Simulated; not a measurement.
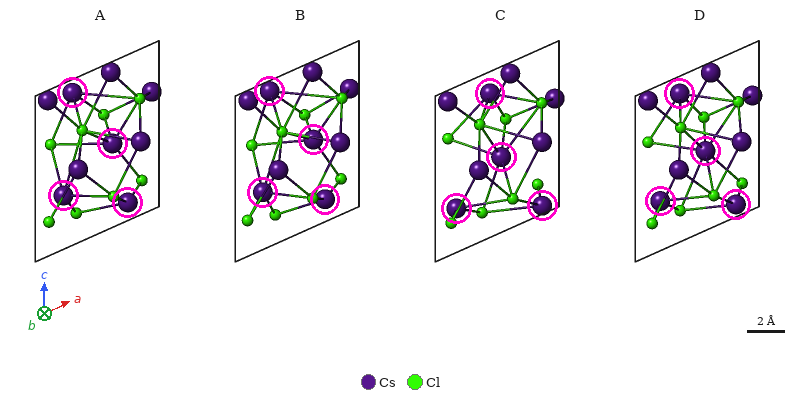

4 geometries from a converged minimum-energy path of a defect cell of composition Cs$_{9}$Cl$_{8}$ (17 atoms in the cell), shuffled. Style: ball-and-stick. Shown: the reduced simulation cell (origin moved), along the b axis. The atoms that move most are ringed. Lengths and directions refer to the drawn axes. Bonds to atoms that aren't drawn are left out.

Theory: DFT PBE, scalar-relativistic, plane waves, PAW. Run with plane-wave cutoff 420 eV; k-point mesh 2 × 2 × 2; Gaussian smearing 0.02 eV; spin collinear; 5 movable images; climbing image.

Q: Which of them lies highest in energy?

A: D. In order along the path, whose images run from 0 to 6: C (image 1, +0.047 eV), D (image 3, +0.222 eV), A (image 5, +0.047 eV), B (image 6, 0.000 eV). A Cs atom travels furthest, 1.46 Å from end to end, along [1 0 1], on a straight line. It doesn't move alone: Cs (1.24 Å), Cs (1.46 Å), Cs (1.24 Å), Cs (0.82 Å) move with it.

Limits of the set-up: the k-point mesh is coarse for a cell with partly filled bands; the periodic images lie only 8.4 Å apart, so the values are limited by the cell's size.

Cost: 7.6 min on 4 threads of Intel(R) Xeon(R) Platinum 8488C (Sapphire Rapids), with other jobs on the host, peak memory 3.9 GiB.
